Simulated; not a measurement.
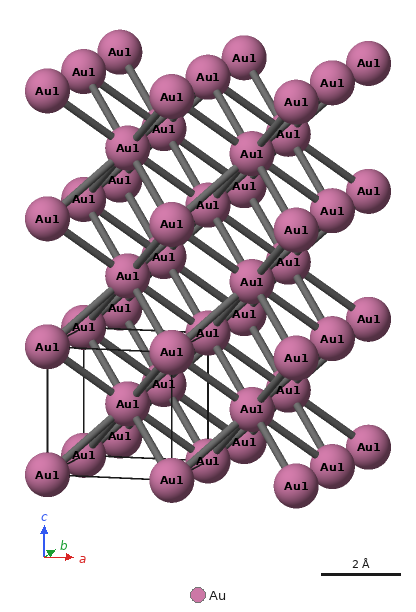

Reference structure: a crystal of Au (set up in Im-3m). The picture is a ball-and-stick view of the conventional cell (2 times the calculation's cell), repeated 2 × 2 × 3 with one cell outlined, seen slightly off an axis. Lengths and directions refer to the drawn axes.

Theory: DFT PBE, scalar-relativistic, plane waves, PAW. Set-up: plane-wave cutoff 420 eV; occupations gaussian; smearing width 0.1 eV; no spin polarisation. The k-mesh is chosen for each cell (18×18×18, 20×20×20).

Now this is done to it. The crystal is put under a hydrostatic pressure of 50 GPa. Cell and atoms are relaxed at that pressure.

**Predict the response.**

The drawn cell changes as follows: a = b = c 3.301 → 3.089 Å (−6.4 %); the volume changes by −18.1 %. No atom moves by more than 0.005 Å relative to the cell. Among the bonded contacts that change: Au–Au 3.301 → 3.089 Å, Au–Au 2.859 → 2.675 Å. The space group stays Im-3m (No. 229). Energy change: +409 meV per atom. (The two runs use different k-meshes.) The pressure goes from 0.0 to 50.0 GPa. Both are metals.

Drawn alike, the variant:

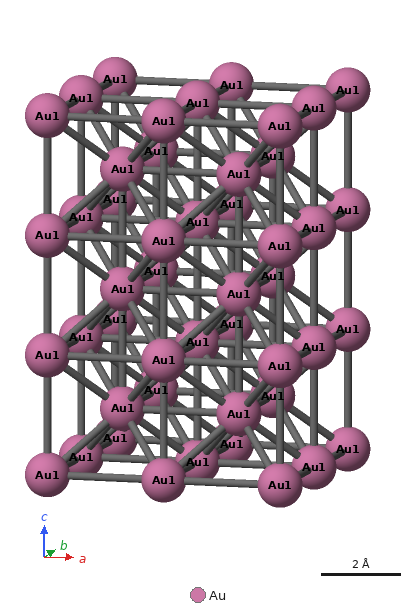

Of two of the runs behind this, the shorter took 12 s of wall time and the longer 23 s, on one thread of AMD EPYC 7R43 (Zen 3) or Arm Neoverse N1. Of these: PBE cell relaxation, 23 s. The hosts were shared with other jobs. The program was a development build.
